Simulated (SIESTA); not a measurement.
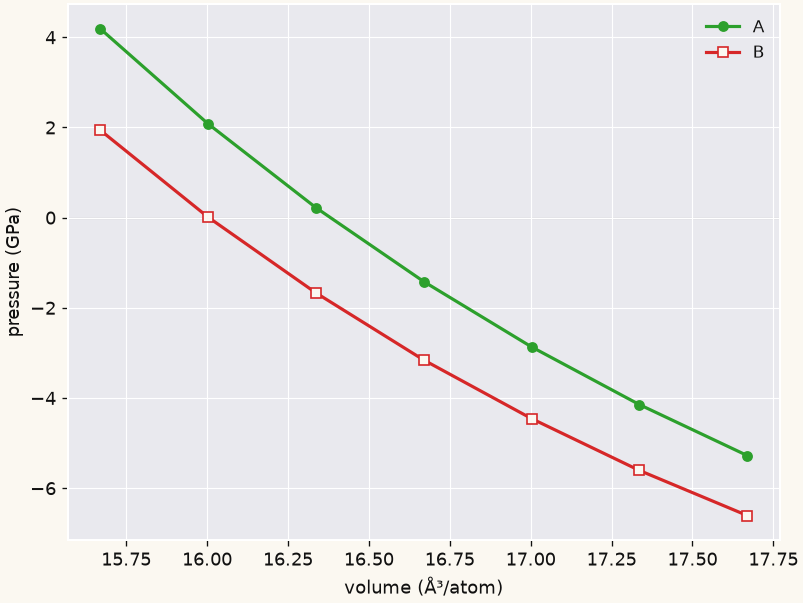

The plot gives the computed pressure against volume, with one curve for each functional, for Al (space group P6_3/mmc). The labels are replaced by letters. In alphabetical order the cases are: LDA; PBEsol.

Method: DFT in numerical atomic orbitals with pseudopotentials, no spin polarisation; energies at scaled volumes of the given cell, shape and fractions fixed, counted from the fit's minimum, third-order Birch-Murnaghan fit (SIESTA 5.4.2). All runs: no spin polarisation.

| setting | value |
| --- | --- |
| k mesh | 11×11×6 |
| occupations | Fermi–Dirac |
| smearing width | 0.05 eV |
| potentials | PseudoDojo 0.4 standard, converted to PSML, two zetas on semicore shells |

Which letter stands for which functional?

Answer. A: PBEsol; B: LDA.

Caveats: mulliken charges mean little with such far-reaching orbitals; the atomic fractions, and in a volume scan the shape, are frozen while scaling, which makes layered, chain and framework solids too stiff.

Wall-clock times with 2 atoms in the input: PBEsol single point (7 runs), 61 to 81 s each; LDA single point (6 runs), 60 to 81 s each; LDA equation of state, 7.8 min; PBEsol equation of state, 8 min. They ran on one thread of Arm Neoverse V1. Each time covers all that its run computed. The hosts were shared, so the times are rough.
